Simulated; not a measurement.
```yaml
crystal:
  lattice:
    - [4.83550, 0.00000, 0.00000]
    - [0.00000, 4.83550, 0.00000]
    - [0.00000, 0.00000, 4.83550]
  atoms:
    - { symbol: Sb, position: [0.00000, 0.00000, 0.00000] }
    - { symbol: Sb, position: [0.50000, 0.50000, 0.00000] }
    - { symbol: Sb, position: [0.50000, 0.00000, 0.50000] }
    - { symbol: Sb, position: [0.00000, 0.50000, 0.50000] }
```

Space group Fm-3m; a cell that goes back to a database of computed crystals (as listed there, or changed since), not necessarily the ambient phase.

All numbers below come from an electronic-structure code, Kohn-Sham DFT of a periodic cell, PBE, built-in PAW.

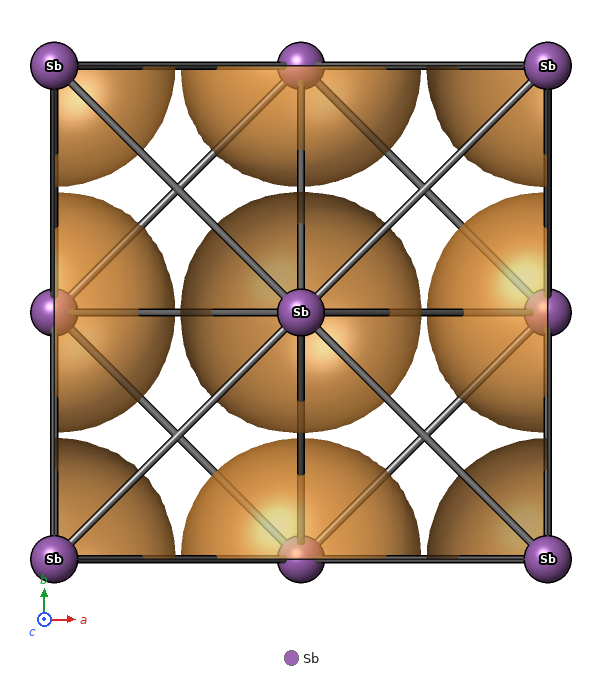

Sb. Isosurface of the valence pseudo-density at 0.3 e/Å³ (orange), seen along the c axis. Sticks mark near contacts.

The density is the valence pseudo-density of a PAW calculation; it isn't the true density close to the nuclei.

**What does this surface tell about the bonding?**

At this value the density breaks into separate islands; it holds about 80 % of the electrons treated as valence (semicore included). It bridges none of the near contacts. It is pinched off along the shortest Sb–Sb (3.42 Å) contacts. On the grid the lowest density along these lines, outside the cores, is 0.15 e/Å³ (Sb–Sb, 3.42 Å).

**Does the calculation make it a metal, or give it a gap?**

It is gapless in this calculation (a metal or semimetal).

Cost: the PBE single point behind this took 0.86 s (wall time) on 2 threads of Intel Xeon 6975P-C (Granite Rapids), with a peak memory of 0.34 GiB. The command was `dft run input.yaml --threads 2 --pin off --max-ram 5120MiB --backend cpu --events-out ev --progress --plain --runs-dir out`. The host was shared, and the program was a development build.
